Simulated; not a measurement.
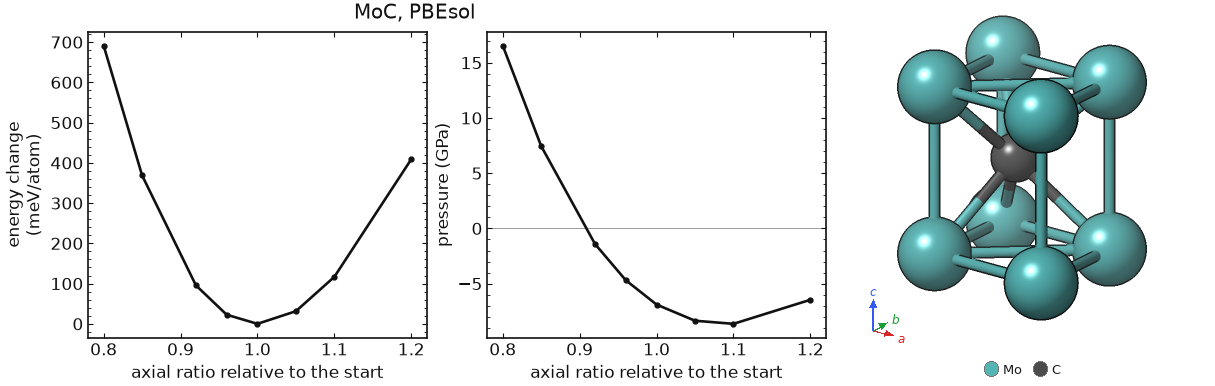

The picture above shows the energy change and pressure against relative axial ratio for MoC, space group P-6m2 (No. 187). The cell is drawn beside the plot.

Starting cell:
```
CELL_PARAMETERS angstrom
2.91199 0.00000 0.00000
-1.45600 2.52186 0.00000
0.00000 0.00000 2.82038
ATOMIC_POSITIONS crystal
Mo 0.00000 0.00000 0.00000
C 0.33333 0.66667 0.50000
```

Computed with an electronic-structure code: deformation of a crystal at fixed volume, lengths along the axis scaled against those across it, fractional coordinates fixed, by plane-wave density functional theory with PAW datasets, free energies less that of the undisturbed cell, pressure positive in compression; scalar-relativistic. Level: PBEsol, no spin polarisation.

wave cutoff 420 eV; k mesh 21×21×18; occupations Gaussian; smearing width 0.15 eV; k shift (0, 0, 0) (mesh steps); start as given; path axial; axis direction (0, 0, 1) (Cartesian unit vector).

The numbers behind the figure:

```
axial ratio relative to the start  energy change (meV/atom)  pressure (GPa)
                             0.80                       691            16.5
                             0.85                       369             7.4
                             0.92                        96            -1.4
                             0.96                        23            -4.7
                             1.00                         0            -6.9
                             1.05                        31            -8.4
                             1.10                       117            -8.6
                             1.20                       409            -6.5
```

Limits of the calculation: reference crystal is not relaxed; the atomic fractions, and in a volume scan the shape, are frozen while scaling, which makes layered, chain and framework solids too stiff.

Run times: 8 of the runs behind this (PBEsol single point; inputs of 2 atoms) took 18 to 28 s of wall time each (median 19 s), on one thread (processor not recorded). The program was a development build.
